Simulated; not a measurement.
Geometry relaxation of CuW13Se28 (part 1 of 2)

CuW13Se28 (defect cell, 42 atoms in the cell), computed with DFT PBE, scalar-relativistic, plane waves, PAW.

The structure derives from a Materials Project entry. The run did not end well. It belongs to a series of runs on one base structure; here: Cu on a W site (c), charge +0, atoms relaxed at the host's cell.

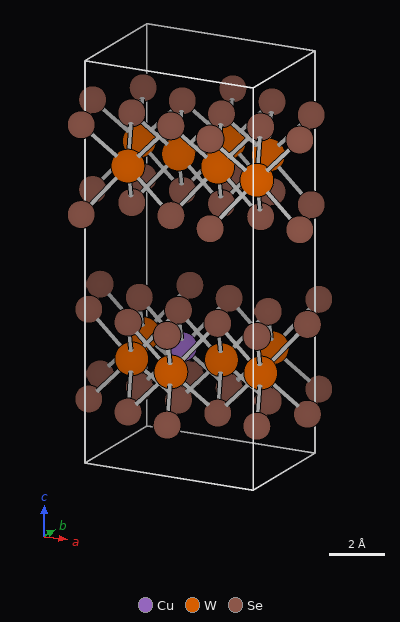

Fig. 1: The structure as given in the input (ball-and-stick view of the cell of the calculation, seen slightly off an axis; bonded neighbours outside the cell are drawn too). An atom can appear more than once, as a periodic image. Near neighbours in the periodic cell (some may lie outside the picture): Cu has 6 Se at 2.55 Å; W has 6 Se at 2.55 Å; Se has 1 Cu at 2.55 Å and 2 W at 2.55 Å; Se has 3 W at 2.55 Å.

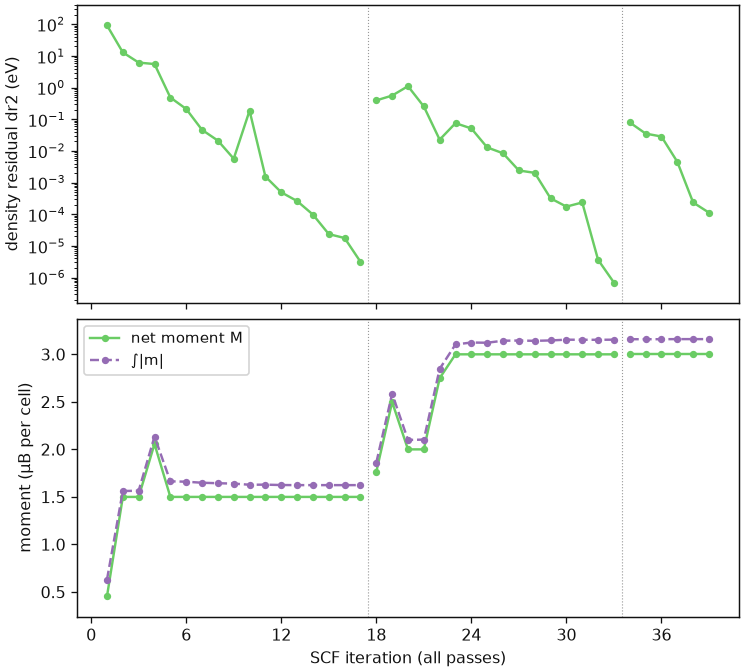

Fig. 2: Convergence of the self-consistent field: density residual dr2 and magnetic moment against the SCF iteration. Dotted lines part the SCF passes that the log prints in full. The net moment goes from 0.5 to 3.0 μB per cell.

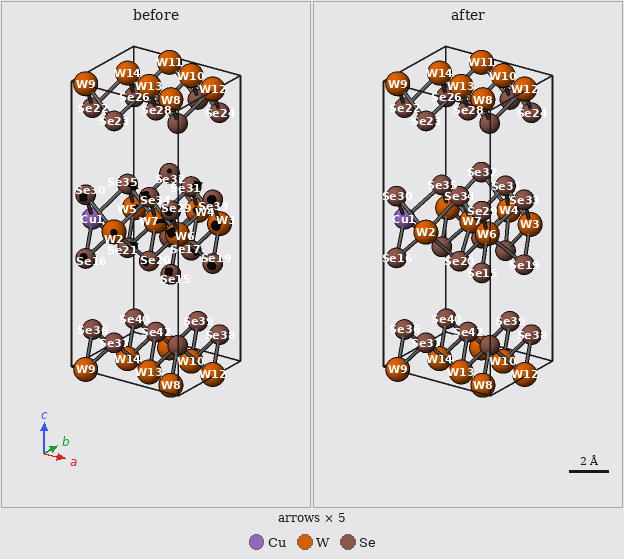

Fig. 3: Before (left) and after (right) the relaxation, at one scale (ball-and-stick view of the cell of the calculation (origin shifted), seen slightly off an axis). The black arrows give the displacements, magnified 5 times. The run was cut off at its time limit before it had confirmed the relaxation, so the last structure need not be the relaxed one. The largest moves, 0.19 Å, are those of W3, W6 and W7. By element the largest moves are W 0.19 Å, Se 0.13 Å. Cu stays in place. The cell stays as it was. Distances before and after: Cu1–Se15 2.548 → 2.598 Å, W3–Se17 2.548 → 2.580 Å, W3–Se19 2.548 → 2.523 Å, W2–Se18 2.548 → 2.534 Å. Among the angles that change: Se16–W3–Se31 135.8° → 127.8°, Se17–W3–Se33 135.8° → 143.2°, W3–Se31–W7 81.3° → 75.0°. Over 1 geometry step the energy falls by 0.2 meV per atom. The largest force component goes from 0.64 to 0.71 eV/Å. (Atoms are counted from 1 in the order of the input.)

The input and output of the run follow.

**Input file**
```yaml
crystal:
  lattice:
    - [8.3024665753, -2.8760587872, 0.0]
    - [-6.6419732602, -5.7521175747, 0.0]
    - [0.0, 0.0, -15.0438319106]
  atoms:
    - { symbol: Cu, position: [0.3333333333, 0.6666666667, 0.25], spin: 2.0 }
    - { symbol: W, position: [0.619047619, 0.5238095238, 0.25] }
    - { symbol: W, position: [0.1904761905, 0.2380952381, 0.25] }
    - { symbol: W, position: [0.9047619048, 0.380952381, 0.25] }
    - { symbol: W, position: [0.4761904762, 0.0952380952, 0.25] }
    - { symbol: W, position: [0.0476190476, 0.8095238095, 0.25] }
    - { symbol: W, position: [0.7619047619, 0.9523809524, 0.25] }
    - { symbol: W, position: [0.0952380952, 0.619047619, 0.75] }
    - { symbol: W, position: [0.380952381, 0.4761904762, 0.75] }
    - { symbol: W, position: [0.9523809524, 0.1904761905, 0.75] }
    - { symbol: W, position: [0.6666666667, 0.3333333333, 0.75] }
    - { symbol: W, position: [0.2380952381, 0.0476190476, 0.75] }
    - { symbol: W, position: [0.8095238095, 0.7619047619, 0.75] }
    - { symbol: W, position: [0.5238095238, 0.9047619048, 0.75] }
    - { symbol: Se, position: [0.0952380952, 0.619047619, 0.1384569501] }
    - { symbol: Se, position: [0.380952381, 0.4761904762, 0.1384569501] }
    - { symbol: Se, position: [0.9523809524, 0.1904761905, 0.1384569501] }
    - { symbol: Se, position: [0.6666666667, 0.3333333333, 0.1384569501] }
    - { symbol: Se, position: [0.2380952381, 0.0476190476, 0.1384569501] }
    - { symbol: Se, position: [0.8095238095, 0.7619047619, 0.1384569501] }
    - { symbol: Se, position: [0.5238095238, 0.9047619048, 0.1384569501] }
    - { symbol: Se, position: [0.3333333333, 0.6666666667, 0.6384569501] }
    - { symbol: Se, position: [0.619047619, 0.5238095238, 0.6384569501] }
    - { symbol: Se, position: [0.1904761905, 0.2380952381, 0.6384569501] }
    - { symbol: Se, position: [0.9047619048, 0.380952381, 0.6384569501] }
    - { symbol: Se, position: [0.4761904762, 0.0952380952, 0.6384569501] }
    - { symbol: Se, position: [0.0476190476, 0.8095238095, 0.6384569501] }
    - { symbol: Se, position: [0.7619047619, 0.9523809524, 0.6384569501] }
    - { symbol: Se, position: [0.0952380952, 0.619047619, 0.3615430499] }
    - { symbol: Se, position: [0.380952381, 0.4761904762, 0.3615430499] }
    - { symbol: Se, position: [0.9523809524, 0.1904761905, 0.3615430499] }
    - { symbol: Se, position: [0.6666666667, 0.3333333333, 0.3615430499] }
    - { symbol: Se, position: [0.2380952381, 0.0476190476, 0.3615430499] }
    - { symbol: Se, position: [0.8095238095, 0.7619047619, 0.3615430499] }
    - { symbol: Se, position: [0.5238095238, 0.9047619048, 0.3615430499] }
    - { symbol: Se, position: [0.3333333333, 0.6666666667, 0.8615430499] }
    - { symbol: Se, position: [0.619047619, 0.5238095238, 0.8615430499] }
    - { symbol: Se, position: [0.1904761905, 0.2380952381, 0.8615430499] }
    - { symbol: Se, position: [0.9047619048, 0.380952381, 0.8615430499] }
    - { symbol: Se, position: [0.4761904762, 0.0952380952, 0.8615430499] }
    - { symbol: Se, position: [0.0476190476, 0.8095238095, 0.8615430499] }
    - { symbol: Se, position: [0.7619047619, 0.9523809524, 0.8615430499] }
  host:
    lattice:
      - [3.3209866301, 0.0, 0.0]
      - [-1.6604933151, 2.8760587873, 0.0]
      - [0.0, 0.0, 15.0438319106]
    atoms:
      - { symbol: W, position: [0.6666666667, 0.3333333333, 0.75] }
      - { symbol: W, position: [0.3333333333, 0.6666666667, 0.25] }
      - { symbol: Se, position: [0.3333333333, 0.6666666667, 0.8615430499] }
      - { symbol: Se, position: [0.6666666667, 0.3333333333, 0.3615430499] }
      - { symbol: Se, position: [0.3333333333, 0.6666666667, 0.6384569501] }
      - { symbol: Se, position: [0.6666666667, 0.3333333333, 0.1384569501] }
basis:
  ecutwfc: 420
  xc_grid: 2
kpoints:
  mp_grid: { grid: [2, 2, 2], shift: [0.0, 0.0, 0.0] }
hamiltonian:
  xc: pbe
scf:
  occupations: { method: gaussian, width: 0.01 }
output:
  forces: true
  stress: false
  eigenvalues: true
  populations: true
  charged_corrections:
    defect_position: [0.33333333, 0.66666667, 0.25]
    epsilon: [[13.4581, 0.0, 0.0], [0.0, 13.4581, 0.0], [0.0, 0.0, 4.0466]]
  write_density: true
  write_potential: true
  elf: true
  volumetric_format: npy
magnetization:
  spin_polarized: true
relax:
  adjacent_minimum: "off"
  f_tol: 0.025
  max_steps: 45
```

Run as:
```bash
dft run input.yaml --threads 4 --pin off --max-ram 10240MiB --backend cpu --events-out ev --progress --plain --runs-dir out
```

**Log**
```
Engine: dft, aarch64-unknown-linux-gnu
Pseudopotentials: kind: paw
Pseudopotential: Cu, paw, valence charge 19, recommended cutoff 420 eV (normal), Cu.paw
Pseudopotential: W, paw, valence charge 14, recommended cutoff 420 eV (normal), W.paw
Pseudopotential: Se, paw, valence charge 16, recommended cutoff 420 eV (normal), Se.paw
Functional definition: PBE
  parameter kappa = 0.804
  parameter beta = 0.06672455060314922
  exchange = pbe_x(kappa = kappa, mu = beta*pi^2/3)
  correlation = pbe_c(beta = beta)
Crystal: 42 atoms, lattice volume = 1005.823 Å³
Basis set: ecut = 420 eV, 19665 PW (Γ), exchange–correlation on 120×120×216 points (8 copies of the dense FFT grid, shifted against one another)
Bands: 391, of which v1, the nominal top of the filled ones, is band 325 counted from 1 (324 counted from 0)
Symmetry: 6 space group operations
Space group: P-6 (ITA 174), of the structure as read, at distance tolerance 1.0e-4 Å
Magnetic group: BNS 174.133 (UNI 1363), of the structure as read, at distance tolerance 1.0e-4 Å
k-points: 4 of 8
Non-local potential: Cu, projectors of the file, l = 0: 3, l = 1: 2, l = 2: 3, l = 3: 1
Non-local potential: W, projectors of the file, l = 0: 3, l = 1: 2, l = 2: 2, l = 3: 1
Non-local potential: Se, projectors of the file, l = 0: 2, l = 1: 2, l = 2: 3, l = 3: 1
PAW form: soft (Blöchl's): semilocal exchange-correlation on the pseudo side does not see the compensation charge
PAW one-centre angular grid: Cu, 590 points (default); XC on 64 Gauss nodes
PAW one-centre angular grid: W, 590 points (default); XC on 64 Gauss nodes
PAW one-centre angular grid: Se, 590 points (default); XC on 64 Gauss nodes
Starting moments: Σ|m| = 2 μB on 1 of 42 sites
Initial wavefunctions: pseudopotential atomic-orbital guess
Functional: x = pbe(κ = 0.804, μ = 0.2195149727645171), c = pbe(β = 0.06672455060314922)
SCF iter   1: F=—  HF=-294787.852874 eV  |F-HF|=—  |Δ(HF+E_count)|=         —  Δρ=4.59e-2 (↑2.48e-2 ↓4.59e-2)  dr2=9.29e1  dr2_m=8.01e0  M=0.454 μB ∫|m|=0.630 μB  β_m=0.30  ethr=3.10e-3  ⟨swp⟩=6.2  Hψ=10514  notcnv=0  defer=265
preconditioner: auto → Resta (q_TF=auto, 2.536 Å⁻¹)  ε∞=5.4  [insulator: Δε(μ)=0.013 eV  Ē_g=8.900 eV  σ=0.010 eV  W_gap=0.60  n_scr=300 (ndim 8)  ℏωp=18.8 eV  f_vac=0.179  D(μ)=48.32/eV (n_scr^D=404)  ε∞_Penn≈5.4]
spin=Collinear: Resta preconditioning applied to the charge; magnetization (m = ρ↑ − ρ↓) channel mixes plain (no charge-response kernel on spin).
SCF iter   2: F=—  HF=-294783.213061 eV  |F-HF|=—  |Δ(HF+E_count)|=    4.64e0  Δρ=2.43e-2 (↑2.43e-2 ↓1.43e-2)  dr2=1.30e1  dr2_m=1.81e0  M=1.500 μB ∫|m|=1.562 μB  β_m=0.30  ethr=3.10e-3  ⟨swp⟩=2.2  Hψ=6250  notcnv=0  defer=480
SCF iter   3: F=—  HF=-294781.878663 eV  |F-HF|=—  |Δ(HF+E_count)|=    1.33e0  Δρ=1.84e-2 (↑1.38e-2 ↓1.84e-2)  dr2=6.18e0  dr2_m=1.67e0  M=1.500 μB ∫|m|=1.565 μB  β_m=0.30  ethr=2.00e-3  ⟨swp⟩=2.0  Hψ=6079  notcnv=0  defer=470
SCF iter   4: F=—  HF=-294781.288662 eV  |F-HF|=—  |Δ(HF+E_count)|=   5.90e-1  Δρ=1.42e-2 (↑1.42e-2 ↓1.07e-2)  dr2=5.56e0  dr2_m=8.66e-2  M=2.057 μB ∫|m|=2.135 μB  β_m=1.00  ethr=9.53e-4  ⟨swp⟩=3.1  Hψ=5476  notcnv=0  defer=465
SCF iter   5: F=—  HF=-294780.919105 eV  |F-HF|=—  |Δ(HF+E_count)|=   3.70e-1  Δρ=7.26e-3 (↑6.07e-3 ↓7.26e-3)  dr2=4.87e-1  dr2_m=3.41e-1  M=1.500 μB ∫|m|=1.664 μB  β_m=0.30  ethr=8.56e-4  ⟨swp⟩=2.5  Hψ=5781  notcnv=0  defer=469
SCF iter   6: F=—  HF=-294780.888872 eV  |F-HF|=—  |Δ(HF+E_count)|=   3.02e-2  Δρ=5.56e-3 (↑5.56e-3 ↓2.09e-3)  dr2=2.12e-1  dr2_m=1.19e-1  M=1.500 μB ∫|m|=1.660 μB  β_m=0.30  ethr=7.51e-5  ⟨swp⟩=2.9  Hψ=5738  notcnv=0  defer=476
SCF iter   7: F=—  HF=-294780.896361 eV  |F-HF|=—  |Δ(HF+E_count)|=   7.49e-3  Δρ=4.63e-3 (↑2.77e-3 ↓4.63e-3)  dr2=4.63e-2  dr2_m=1.23e-1  M=1.500 μB ∫|m|=1.649 μB  β_m=0.30  ethr=3.27e-5  ⟨swp⟩=2.5  Hψ=4793  notcnv=0  defer=476
SCF iter   8: F=—  HF=-294780.908895 eV  |F-HF|=—  |Δ(HF+E_count)|=   1.25e-2  Δρ=3.23e-3 (↑2.18e-3 ↓3.23e-3)  dr2=2.12e-2  dr2_m=6.60e-2  M=1.500 μB ∫|m|=1.644 μB  β_m=0.30  ethr=7.14e-6  ⟨swp⟩=2.1  Hψ=5776  notcnv=0  defer=480
Mixer restart at iter 8: flushing history
spin-set hold released at iteration 8 (site moments contracting): the magnetisation degrees of freedom join the quasi-Newton model from the next iteration; the mixer history was flushed
SCF iter   9: F=—  HF=-294780.915713 eV  |F-HF|=—  |Δ(HF+E_count)|=   6.82e-3  Δρ=1.93e-3 (↑1.93e-3 ↓1.92e-3)  dr2=5.69e-3  dr2_m=3.34e-2  M=1.500 μB ∫|m|=1.640 μB  β_m=0.62  ethr=3.27e-6  ⟨swp⟩=2.5  Hψ=5304  notcnv=0  defer=480
SCF iter  10: F=—  HF=-294780.952573 eV  |F-HF|=—  |Δ(HF+E_count)|=   3.69e-2  Δρ=3.67e-3 (↑1.25e-3 ↓3.67e-3)  dr2=1.87e-1  dr2_m=1.39e-2  M=1.500 μB ∫|m|=1.628 μB  β_m=0.34  ethr=8.76e-7  ⟨swp⟩=3.5  Hψ=6106  notcnv=0  defer=480  recentre
SCF iter  11: F=—  HF=-294780.927122 eV  |F-HF|=—  |Δ(HF+E_count)|=   2.55e-2  Δρ=5.25e-4 (↑5.25e-4 ↓3.43e-4)  dr2=1.55e-3  dr2_m=1.61e-3  M=1.500 μB ∫|m|=1.629 μB  β_m=0.44  ethr=8.76e-7  ⟨swp⟩=3.2  Hψ=6762  notcnv=0  defer=480
SCF iter  12: F=—  HF=-294780.928305 eV  |F-HF|=—  |Δ(HF+E_count)|=   1.18e-3  Δρ=7.69e-5 (↑7.69e-5 ↓7.53e-5)  dr2=4.93e-4  dr2_m=8.74e-6  M=1.500 μB ∫|m|=1.625 μB  β_m=0.72  ethr=2.40e-7  ⟨swp⟩=2.4  Hψ=5344  notcnv=0  defer=480
SCF iter  13: F=—  HF=-294780.928792 eV  |F-HF|=—  |Δ(HF+E_count)|=   4.87e-4  Δρ=9.84e-5 (↑4.49e-5 ↓9.84e-5)  dr2=2.61e-4  dr2_m=8.63e-6  M=1.500 μB ∫|m|=1.624 μB  β_m=0.74  ethr=7.60e-8  ⟨swp⟩=2.5  Hψ=5332  notcnv=0  defer=480
SCF iter  14: F=—  HF=-294780.928838 eV  |F-HF|=—  |Δ(HF+E_count)|=   4.59e-5  Δρ=2.69e-5 (↑2.69e-5 ↓2.60e-5)  dr2=9.75e-5  dr2_m=3.33e-7  M=1.500 μB ∫|m|=1.624 μB  β_m=0.66  ethr=4.02e-8  ⟨swp⟩=2.0  Hψ=3696  notcnv=0  defer=480
SCF iter  15: F=—  HF=-294780.928840 eV  |F-HF|=—  |Δ(HF+E_count)|=   2.32e-6  Δρ=2.97e-5 (↑2.10e-5 ↓2.97e-5)  dr2=2.36e-5  dr2_m=4.65e-7  M=1.500 μB ∫|m|=1.624 μB  β_m=0.77  ethr=1.50e-8  ⟨swp⟩=2.0  Hψ=3449  notcnv=0  defer=480
SCF iter  16: F=—  HF=-294780.928844 eV  |F-HF|=—  |Δ(HF+E_count)|=   3.94e-6  Δρ=2.66e-5 (↑1.90e-5 ↓2.66e-5)  dr2=1.77e-5  dr2_m=1.86e-7  M=1.500 μB ∫|m|=1.624 μB  β_m=0.88  ethr=2.41e-9  ⟨swp⟩=17.8  Hψ=31105  notcnv=0
SCF iter  17: F=-294780.928840 eV  HF=-294780.928843 eV  |F-HF|=3.12e-6  |Δ(HF+E_count)|=   4.80e-7  Δρ=5.45e-6 (↑5.45e-6 ↓5.16e-6)  dr2=3.15e-6  dr2_m=3.08e-9  M=1.500 μB ∫|m|=1.624 μB  ethr=2.41e-9  ⟨swp⟩=11.0  Hψ=27064  notcnv=0
SCF 1 converged in 17 iterations: F = -294780.928840 eV  dr2 = 3.15e-6
  greatest PAW one-centre occupation: 1.000 electrons in one spin orbital (limit 2), on the Cu atom at site 0 (counted from 0), in its partial waves of l = 0
relax step   1: F+E_penalty+E_count = -294780.92884031 eV  Δ(F+E_penalty+E_count) = +0.000e0 eV  max|allowed force component| = 6.412e-1 eV/Å  Δτ_max = 0.0000 Å  (17 SCF iters, dr2 threshold 1.56e-5 eV, accepted)
Initial density: handed on by an earlier stage of this run
Starting moments: Σ|m| = 2 μB on 1 of 42 sites; this step starts from the density that it was given
Initial wavefunctions: those handed on with the density
iter 1 solved again at ethr=6.05e-5 eV; its pass at ethr=3.10e-3 eV (dr2=3.93e-1 eV) is discarded
```

The PBE relaxation behind this (42 atoms in its input) was stopped at its time limit after 6.8 min of wall time on 4 threads of Arm Neoverse V2, with a peak memory of 7 GiB. The machine was shared, so the time is rough. The program was a development build.
